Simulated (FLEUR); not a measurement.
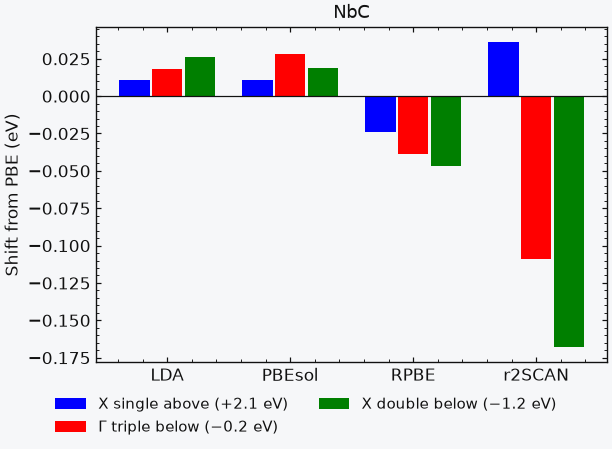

Levels near the Fermi level of rocksalt NbC, space group Fm-3m, 2 atoms in the primitive cell (cubic a = 4.469 Å), a metal, by five methods on one cell, as shifts from PBE. Each level is counted from the Fermi level of its run and named by k point, degeneracy (spin aside) and side; the legend gives its PBE energy.

### Which method departs most from PBE, and how?

r2SCAN: it moves X single above by +0.04 eV, Γ triple below by −0.11 eV and X double below by −0.17 eV. At these levels the other methods stay within 0.05 eV of PBE.

| method | X single above (eV) | Γ triple below (eV) | X double below (eV) |
| --- | --- | --- | --- |
| LDA | 2.06 | −0.14 | −1.22 |
| PBE | 2.05 | −0.16 | −1.24 |
| PBEsol | 2.06 | −0.13 | −1.23 |
| RPBE | 2.03 | −0.20 | −1.29 |
| r2SCAN | 2.09 | −0.27 | −1.41 |

Settings. LDA: all-electron, 10×10×10 k mesh, Fermi-Dirac smearing of 0.05 eV (FLEUR MaX-R8.1 (later development tree)). PBE: all-electron, 10×10×10 k mesh, Fermi-Dirac smearing of 0.05 eV (FLEUR). PBEsol: all-electron, 10×10×10 k mesh, Fermi-Dirac smearing of 0.05 eV (FLEUR MaX-R8.1 (later development tree)). RPBE: all-electron, 10×10×10 k mesh, Fermi-Dirac smearing of 0.05 eV (FLEUR MaX-R8.1 (later development tree)). r2SCAN: all-electron, 10×10×10 k mesh, Fermi-Dirac smearing of 0.05 eV (FLEUR MaX-R8.1 (later development tree)). No run carries moments or holds spin-orbit coupling.

r2SCAN: the meta-GGA is that of a development version, with a GGA for the radial functions and cores and without core tails. The Fermi levels are those of this mesh and smearing.

Wall time of the runs with 2 atoms in the input: LDA equation of state, 16 s; RPBE band structure, 26 s; PBEsol single point, 37 s; r2SCAN band structure, 39 s; PBE single point, 47 s. They ran on one thread of various Arm Neoverse and Intel Xeon processors. Launch command of the longest: `inpgen -f crystal.txt -profile fastHighL; fleur_MPI`. This isn't a like-for-like benchmark. The hosts were shared with other jobs, which can slow a run.
